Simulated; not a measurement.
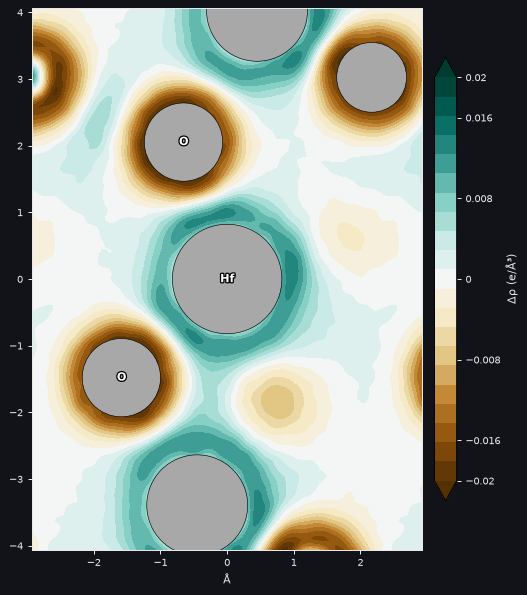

HfO$_{2}$. Difference of the valence pseudo-densities of two functionals at the same geometry, on the (011) plane of the calculation cell: one of PBE and r2SCAN less the other.

Space group P2₁/c.

Both computed with an electronic-structure code (plane waves, PAW), on the same k-point mesh. Grey discs cover the atomic cores.

```xyz
12
Lattice="5.1608 0.0000 -0.0153 0.0000 5.2122 0.0000 -0.8815 0.0000 5.2787" Properties=species:S:1:pos:R:3 pbc="T T T"
Hf    1.2392    0.2234    1.0959
Hf    3.4809    2.8295    1.5282
Hf    3.0401    4.9888    4.1675
Hf    0.7985    2.3827    3.7352
O     1.8977    3.9468    2.5095
O     2.8224    1.3407    0.1145
O     2.3817    1.2654    2.7539
O     1.4569    3.8715    5.1488
O     0.0397    1.7135    1.8379
O     4.6804    4.3196    0.7861
O     4.2396    3.4987    3.4255
O    -0.4010    0.8926    4.4773
```

Question: Which was subtracted from which, and what does the map show?

Answer: It is PBE less r2SCAN. Against r2SCAN, PBE gives more density around Hf (+0.007 e/Å³ on average at 1.2 Å from the nucleus), less density around O (−0.014 e/Å³ on average at 0.7 Å from the nucleus) and a change of +0.009 e/Å³ at the midpoint of Hf–O.

Wall times with 12 atoms in the input: PBE single point, 2.6 min on 2 threads of Arm Neoverse V2; r2SCAN single point, 3.7 min on 4 threads of Intel Xeon at 2.5 GHz (Skylake/Cascade Lake). The times give a sense of scale, and aren't a controlled comparison. The hosts were shared with other jobs. The program was a development build.
